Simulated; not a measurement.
**Geometry relaxation, with input and output: Ga8As4P3 (charge +3) (part 2 of 3)**

Continued. System: Ga8As4P3 (defect cell, 15 atoms in the cell, total charge +3). Method: DFT PBE, scalar-relativistic, plane waves, PAW, no spin polarisation; cutoff 420 eV, 3×3×4 k-mesh, Gaussian smearing of 0.05 eV. The structure derives from a Materials Project entry. It belongs to a series of runs on one base structure; here: P vacancy after atom 9 has jumped, atoms relaxed.

Geometry of the input (Å; fractional positions):
```
3.9763  -6.8872  0.0000
-3.9763  -6.8872  0.0000
0.0000  -4.5915  -6.4981
Ga 0.4975  0.4975  0.0076
Ga 0.9975  0.4975  0.0076
Ga 0.4975  0.9975  0.0076
Ga 0.9975  0.9975  0.0076
Ga 0.0026  0.0026  0.4921
Ga 0.5026  0.0026  0.4921
Ga 0.0026  0.5026  0.4921
Ga 0.5026  0.5026  0.4921
P  0.1250  0.1250  0.1249
P  0.1250  0.6250  0.1249
P  0.6250  0.6250  0.1249
As 0.6249  0.6249  0.6254
As 0.1249  0.6249  0.6254
As 0.6249  0.1249  0.6254
As 0.1249  0.1249  0.6254
```

## Output, continued
```
SCF iter   1: F=—  HF=-51978.872883 eV  |F-HF|=—  |Δ(HF+E_count)|=         —  Δρ=2.04e-3  dr2=5.76e-3  ethr=3.23e-5  ⟨swp⟩=2.5  Hψ=2331  notcnv=0  defer=144
preconditioner: auto → LDOS  [metal: Δε(μ)=0.038 eV  Ē_g=13.995 eV  σ=0.050 eV  W_gap=0.39  n_scr=64 (ndim 8)  ℏωp=23.0 eV  f_vac=0.138  D(μ)=4.95/eV (n_scr^D=26)  β→1.0]
SCF iter   2: F=—  HF=-51978.871761 eV  |F-HF|=—  |Δ(HF+E_count)|=   1.12e-3  Δρ=6.55e-4  dr2=2.21e-3  ethr=3.27e-6  ⟨swp⟩=2.0  Hψ=2759  notcnv=0  defer=144
SCF iter   3: F=—  HF=-51978.871144 eV  |F-HF|=—  |Δ(HF+E_count)|=   6.17e-4  Δρ=1.45e-4  dr2=3.10e-4  ethr=1.25e-6  ⟨swp⟩=2.0  Hψ=2291  notcnv=0  defer=144
SCF iter   4: F=—  HF=-51978.871087 eV  |F-HF|=—  |Δ(HF+E_count)|=   5.75e-5  Δρ=4.71e-5  dr2=2.54e-5  ethr=1.76e-7  ⟨swp⟩=3.0  Hψ=2367  notcnv=0  defer=144
SCF iter   5: F=—  HF=-51978.871056 eV  |F-HF|=—  |Δ(HF+E_count)|=   3.10e-5  Δρ=1.88e-5  dr2=3.31e-6  ethr=1.44e-8  ⟨swp⟩=2.5  Hψ=2302  notcnv=0  defer=144
SCF iter   6: F=—  HF=-51978.871056 eV  |F-HF|=—  |Δ(HF+E_count)|=   8.54e-8  Δρ=1.14e-5  dr2=1.34e-6  ethr=1.88e-9  ⟨swp⟩=2.0  Hψ=2291  notcnv=0  defer=144
SCF iter   7: F=—  HF=-51978.871056 eV  |F-HF|=—  |Δ(HF+E_count)|=   1.09e-7  Δρ=6.52e-6  dr2=5.43e-7  ethr=7.60e-10  ⟨swp⟩=2.0  Hψ=2195  notcnv=0  defer=144
SCF iter   8: F=—  HF=-51978.871056 eV  |F-HF|=—  |Δ(HF+E_count)|=   4.48e-8  Δρ=3.83e-6  dr2=1.65e-7  ethr=3.09e-10  ⟨swp⟩=2.0  Hψ=2013  notcnv=0  defer=144
SCF iter   9: F=-51978.871056 eV  HF=-51978.871056 eV  |F-HF|=8.48e-9  |Δ(HF+E_count)|=   1.55e-8  Δρ=1.63e-6  dr2=1.98e-8  ethr=5.68e-11  ⟨swp⟩=15.9  Hψ=10677  notcnv=0
SCF 6 converged in 9 iterations: F = -51978.871056 eV  dr2 = 1.98e-8
  greatest PAW one-centre occupation: 0.999 electrons in one spin orbital (limit 2), on the As atom at site 14 (counted from 0), in its partial waves of l = 2
relax step   6: F+E_penalty+E_count = -51978.87105568 eV  Δ(F+E_penalty+E_count) = -4.727e-4 eV  max|allowed force component| = 3.155e-2 eV/Å  Δτ_max = 0.0141 Å  (9 SCF iters, accepted)
SCF iter   1: F=—  HF=-51978.871665 eV  |F-HF|=—  |Δ(HF+E_count)|=         —  Δρ=9.09e-4  dr2=9.74e-4  ethr=7.39e-6  ⟨swp⟩=2.0  Hψ=2320  notcnv=0  defer=144
preconditioner: auto → LDOS  [metal: Δε(μ)=0.049 eV  Ē_g=13.994 eV  σ=0.050 eV  W_gap=0.47  n_scr=64 (ndim 8)  ℏωp=23.0 eV  f_vac=0.137  D(μ)=4.76/eV (n_scr^D=14)  β→1.0]
SCF iter   2: F=—  HF=-51978.871532 eV  |F-HF|=—  |Δ(HF+E_count)|=   1.32e-4  Δρ=2.79e-4  dr2=4.61e-4  ethr=5.53e-7  ⟨swp⟩=2.0  Hψ=2658  notcnv=0  defer=144
SCF iter   3: F=—  HF=-51978.871391 eV  |F-HF|=—  |Δ(HF+E_count)|=   1.41e-4  Δρ=7.35e-5  dr2=8.30e-5  ethr=2.62e-7  ⟨swp⟩=2.0  Hψ=2267  notcnv=0  defer=144
SCF iter   4: F=—  HF=-51978.871355 eV  |F-HF|=—  |Δ(HF+E_count)|=   3.62e-5  Δρ=1.99e-5  dr2=3.80e-6  ethr=4.72e-8  ⟨swp⟩=3.0  Hψ=2162  notcnv=0  defer=144
SCF iter   5: F=—  HF=-51978.871355 eV  |F-HF|=—  |Δ(HF+E_count)|=   2.24e-7  Δρ=9.06e-6  dr2=7.67e-7  ethr=2.16e-9  ⟨swp⟩=2.9  Hψ=2131  notcnv=0  defer=144
SCF iter   6: F=—  HF=-51978.871355 eV  |F-HF|=—  |Δ(HF+E_count)|=   5.81e-9  Δρ=5.41e-6  dr2=2.99e-7  ethr=4.36e-10  ⟨swp⟩=2.0  Hψ=2268  notcnv=0  defer=144
SCF iter   7: F=—  HF=-51978.871355 eV  |F-HF|=—  |Δ(HF+E_count)|=   3.67e-9  Δρ=3.34e-6  dr2=1.29e-7  ethr=1.70e-10  ⟨swp⟩=2.0  Hψ=2011  notcnv=0  defer=144
SCF iter   8: F=-51978.871355 eV  HF=-51978.871355 eV  |F-HF|=1.73e-8  |Δ(HF+E_count)|=   1.18e-8  Δρ=1.77e-6  dr2=3.21e-8  ethr=5.68e-11  ⟨swp⟩=14.8  Hψ=10508  notcnv=0
SCF 7 converged in 8 iterations: F = -51978.871355 eV  dr2 = 3.21e-8
relax step   7: F+E_penalty+E_count = -51978.87135478 eV  Δ(F+E_penalty+E_count) = -2.991e-4 eV  max|allowed force component| = 4.218e-3 eV/Å  Δτ_max = 0.0067 Å  (8 SCF iters, accepted)
```

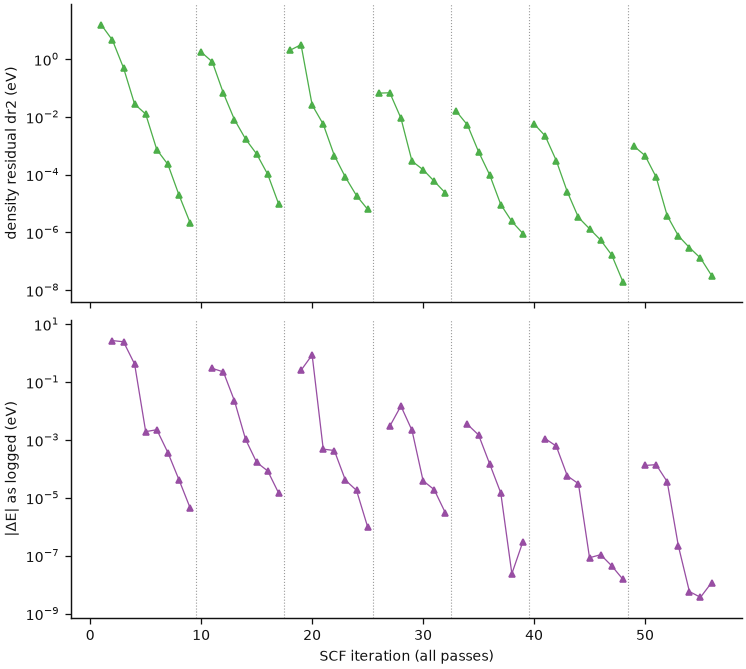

Figure 1. Convergence of the self-consistent field: density residual dr2 and size of the energy change against the SCF iteration. The dotted lines part the SCF passes of the relaxation: geometry steps, rejected trials and re-solves on a re-selected basis. The 7 passes take 7 to 9 iterations each, 56 in all.

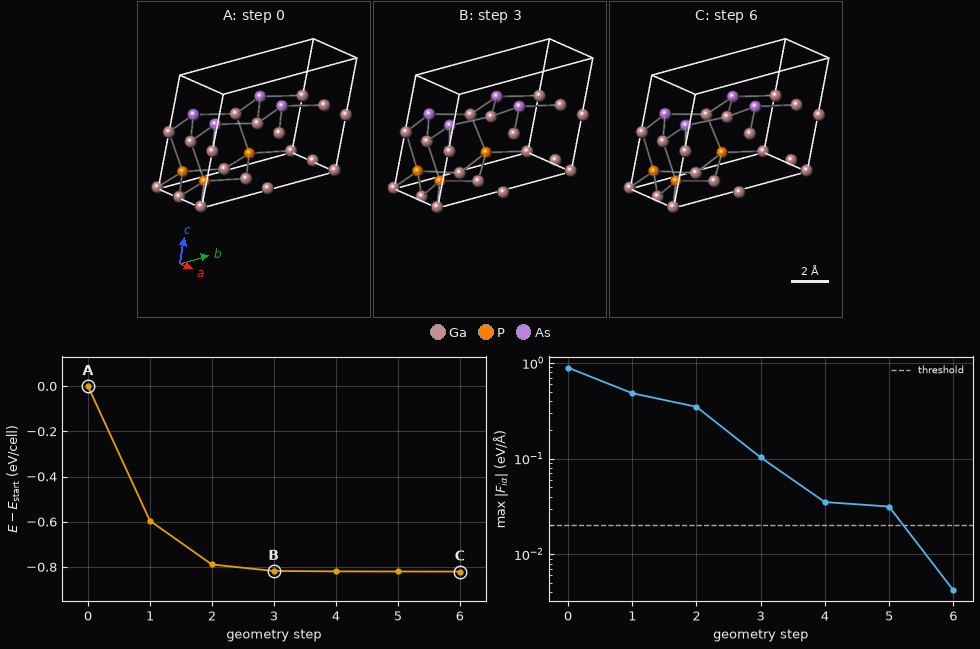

Figure 2. Frames of the relaxation (ball-and-stick view of the cell of the calculation (origin shifted), seen slightly off an axis) above the curves, on which the letters mark them (the first geometry is step 0 here and step 1 in the log).

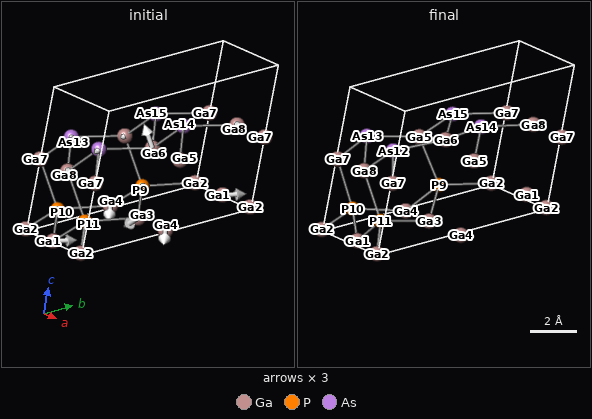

Figure 3. Before (left) and after (right) the relaxation, at one scale (ball-and-stick view of the cell of the calculation (origin shifted), seen slightly off an axis). The white arrows give the displacements, magnified 3 times. Ga6 moves most: 0.39 Å. By element the largest moves are Ga 0.39 Å, As 0.10 Å, P 0.06 Å. The lattice vectors keep their values. Among the contacts that change: Ga2–As13 2.483 → 2.412 Å, Ga1–P10 2.419 → 2.360 Å, Ga5–As13 2.454 → 2.398 Å, Ga1–As12 2.483 → 2.438 Å. Among the angles that change: Ga4–As15–Ga6 110.7° → 89.9°, Ga3–P9–Ga4 110.6° → 91.0°, As12–Ga6–As14 108.2° → 116.8°. Over 6 geometry steps the energy falls by 0.820 eV per cell of the calculation. Largest force component: 0.9 eV/Å at the start, 0.0042 eV/Å at the end. (Atoms are counted from 1 in the order of the input.)

```
SCF converged after 8 iterations
Free energy (F): -51978.871355 eV
Harris-Foulkes:  -51978.871355 eV  (|F-HF|=1.73e-8)
Internal energy: -51978.865381 eV  (E = F + TS)
E sigma→0 (E₀):  -51978.868368 eV
Entropy (-TS):   -0.005974 eV (-0.398 meV/atom)
Fermi energy:    6.145168 eV
--- Per-component energies (eV) ---
  E_band       = -1709.007219
  E_kinetic    = 1513.716843
  E_local      = -27251.799413  (includes V_loc(G=0)·N_el)
  E_nonlocal   = 813.083251
  E_hartree    = 13263.837134
  E_xc         = -1023.884750
  E_vxc        = -923.598298  (∫ρ·V_xc dr)
  E_paw        = -24960.886577  (= ΣΔE_a)
  E_vpaw       = -2388.080499  (= ΣTr[D̂ρ^β])
  E_aug_tail   = -0.000852  (compensation charges beyond the density's cutoff)
  E_ewald      = -14332.931018
  E_smearing   = -0.005974  (= −TS)
  E_closure    = 0.000000  (closes the sum)
  E_deformation_potential = 37.877197  (in the stress; not in F)
  Σ components = -51978.871355   (vs F -51978.871355, Δ=0.00e0)
--- Forces (eV/Å), atoms counted from 1 ---
  atom   1  Ga     0.00196715    -0.00022960     0.00131557
  atom   2  Ga     0.00000000     0.00147630     0.00273892
  atom   3  Ga     0.00000000    -0.00206288     0.00422507
  atom   4  Ga    -0.00196715    -0.00022960     0.00131557
  atom   5  Ga    -0.00367483     0.00189532    -0.00073114
  atom   6  Ga     0.00000000    -0.00238263     0.00035772
  atom   7  Ga     0.00000000     0.00121523    -0.00034640
  atom   8  Ga     0.00367483     0.00189532    -0.00073114
  atom   9  P      0.00153207     0.00204789    -0.00144131
  atom  10  P      0.00000000    -0.00161814    -0.00253974
  atom  11  P     -0.00153207     0.00204789    -0.00144131
  atom  12  As    -0.00127742    -0.00048546    -0.00153694
  atom  13  As     0.00000000    -0.00256930    -0.00011102
  atom  14  As     0.00000000    -0.00043569     0.00056939
  atom  15  As     0.00127742    -0.00048546    -0.00153694
  max |Σ_I F_I| component: 1.06e-4 eV/Å
--- Stress (GPa, compression-positive) ---
        4.318102       0.000000       0.000000
        0.000000       4.331143       0.002615
        0.000000       0.002615       4.379394
  P = ⅓ Tr σ = 4.3429 GPa (43.429 kbar)
--- Band table (eV; the first three rows and the last of 14) ---
  k-point 0: bands = ["-28.5219", "-28.5206", "-28.5206", "-28.5108", "-28.5103", "-28.5103", "-28.4922", "-28.4922", "-28.4907", "-28.4829", "-28.4829", "-28.4825", "-28.4817", "-28.4813", "-28.4813", "-28.3467", "-28.3466", "-28.3300", "-28.3272", "-28.3270", "-8.4693", "-8.4258", "-8.4244", "-8.4085", "-8.4082", "-8.3964", "-8.3592", "-8.3585", "-8.3314", "-8.3097", "-8.2909", "-8.2893", "-8.2875", "-8.2812", "-8.2798", "-8.2495", "-8.2374", "-8.2369", "-8.1779", "-8.1778", "-7.9975", "-7.9398", "-7.9397", "-7.8859", "-7.8852", "-7.8791", "-7.8704", "-7.8508", "-7.8507", "-7.8245", "-7.8241", "-7.8183", "-7.8177", "-7.8170", "-7.7780", "-7.7658", "-7.7654", "-7.7611", "-7.7607", "-7.7540", "-5.7176", "-4.1010", "-4.1002", "-4.0707", "-3.7743", "-3.2720", "-3.2717", "-0.6157", "-0.0859", "0.0129", "0.0130", "0.8202", "0.8206", "0.9160", "4.0910", "4.0911", "4.1439", "4.3131", "4.3135", "4.3659", "5.1015", "5.1028", "5.5659", "5.6272", "5.6281", "5.6590", "6.0659", "6.3418", "6.3418", "6.8553", "7.8137", "7.8892", "7.8897", "8.0117", "8.4638", "8.5149", "8.5152", "8.9632", "8.9636", "10.5463", "10.5490", "10.6053", "10.7260", "10.7598", "10.7601", "11.2821"]
  k-point 1: bands = ["-28.5219", "-28.5207", "-28.5206", "-28.5108", "-28.5104", "-28.5103", "-28.4922", "-28.4922", "-28.4907", "-28.4829", "-28.4829", "-28.4825", "-28.4817", "-28.4813", "-28.4813", "-28.3468", "-28.3466", "-28.3300", "-28.3272", "-28.3270", "-8.4685", "-8.4254", "-8.4240", "-8.4081", "-8.4078", "-8.3960", "-8.3586", "-8.3578", "-8.3313", "-8.3097", "-8.2904", "-8.2889", "-8.2876", "-8.2812", "-8.2798", "-8.2491", "-8.2379", "-8.2374", "-8.1781", "-8.1781", "-7.9933", "-7.9380", "-7.9378", "-7.8873", "-7.8864", "-7.8856", "-7.8684", "-7.8491", "-7.8490", "-7.8278", "-7.8274", "-7.8188", "-7.8182", "-7.8174", "-7.7786", "-7.7665", "-7.7661", "-7.7614", "-7.7609", "-7.7542", "-5.5627", "-4.3684", "-4.0284", "-4.0275", "-3.8543", "-3.4303", "-3.4300", "-0.3576", "0.2169", "0.2930", "0.2933", "0.9825", "0.9830", "1.1544", "3.6691", "3.6693", "3.7101", "4.3025", "4.3429", "4.3438", "4.4970", "4.5455", "4.5461", "5.2676", "5.2684", "5.3704", "5.9274", "6.2530", "6.2530", "7.6549", "7.9771", "8.7471", "8.7700", "8.7713", "8.8854", "8.8867", "8.9782", "9.6941", "9.6942", "9.7615", "10.4833", "10.4848", "10.8986", "11.1344", "11.1348", "11.2717"]
  k-point 2: bands = ["-28.5218", "-28.5207", "-28.5206", "-28.5108", "-28.5104", "-28.5103", "-28.4922", "-28.4922", "-28.4907", "-28.4829", "-28.4829", "-28.4825", "-28.4817", "-28.4813", "-28.4813", "-28.3468", "-28.3466", "-28.3300", "-28.3272", "-28.3270", "-8.4677", "-8.4249", "-8.4235", "-8.4077", "-8.4074", "-8.3955", "-8.3579", "-8.3571", "-8.3312", "-8.3097", "-8.2899", "-8.2884", "-8.2877", "-8.2811", "-8.2798", "-8.2488", "-8.2383", "-8.2378", "-8.1784", "-8.1783", "-7.9888", "-7.9360", "-7.9359", "-7.8942", "-7.8867", "-7.8860", "-7.8681", "-7.8468", "-7.8467", "-7.8319", "-7.8314", "-7.8194", "-7.8187", "-7.8177", "-7.7791", "-7.7672", "-7.7667", "-7.7616", "-7.7612", "-7.7544", "-5.2760", "-4.8058", "-3.8956", "-3.8945", "-3.8921", "-3.6406", "-3.6406", "-0.0755", "0.2999", "0.6033", "0.6037", "1.2015", "1.2021", "2.3332", "2.5498", "3.2964", "3.2968", "3.3818", "3.7132", "3.7145", "4.6249", "4.7730", "4.7738", "4.9126", "4.9129", "4.9303", "6.1875", "6.1878", "6.4461", "7.8771", "8.0280", "8.4760", "9.0564", "9.1167", "9.1188", "9.2944", "9.2962", "10.2472", "10.2486", "10.7112", "11.4348", "11.4350", "11.5955", "11.5957", "11.6774", "11.6778"]
```

Cost: the PBE relaxation behind this (15 atoms in its input) took 2.5 min (wall time) on 4 threads of Intel Xeon Platinum 8259CL (Skylake/Cascade Lake), with a peak memory of 1.3 GiB. The command was `dft run input.yaml --threads 4 --pin off --max-ram 9216MiB --backend cpu --events-out ev --progress --plain --runs-dir out`. The host was shared, so the time is rough. The program was a development build.
